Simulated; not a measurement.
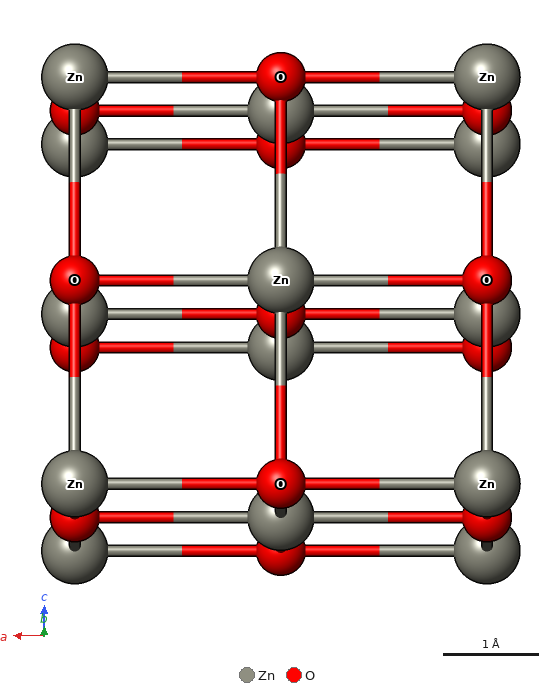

Reference structure: a symmetric starting cell of ZnO. A ball-and-stick model of the conventional cell (4 times the calculation's cell), seen from a free direction. Lengths and directions refer to the drawn axes.

Theory: DFT PBE, scalar-relativistic, plane waves, PAW. Set-up: plane-wave cutoff 420 eV; k-point mesh 14 × 14 × 14; occupations gaussian; smearing width 0.05 eV; no spin polarisation.

The variant: All lengths are scaled by +1.9 % (volume +5.8 %), the atoms keeping their fractional coordinates. No relaxation follows. The starting cell wasn't computed here and needn't be at equilibrium, so pressure and forces aren't due to the change alone.

> Predict the response.

The pressure is −8.9 GPa (not all of it need come from the change, since the unchanged cell can be under pressure at this level too). All forces vanish by symmetry. Near-neighbour distances before and after: O–Zn 2.169 → 2.210 Å. The space group stays Fm-3m (No. 225).

Drawn alike, the variant:

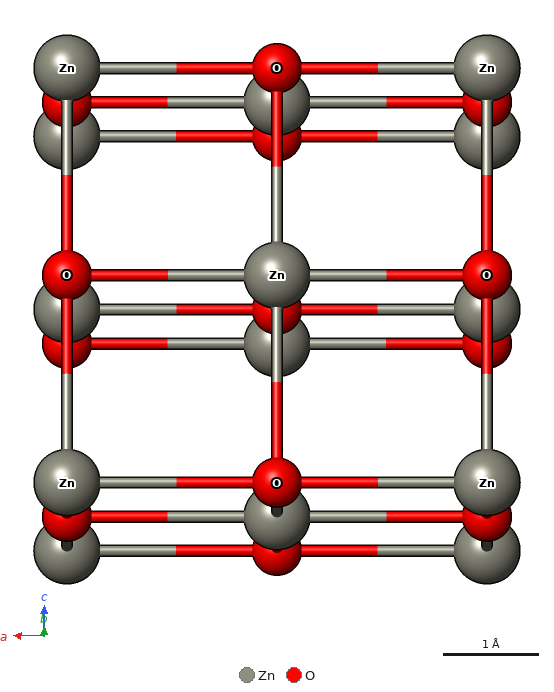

Cost: the PBE single point behind this (2 atoms in its input) took 3.5 s of wall time on one thread (processor not recorded). The command was `dft run input.yaml --threads 1 --pin off --max-ram 1331MiB --backend cpu --events-out ev --progress --plain --runs-dir out`. The program was a development build.
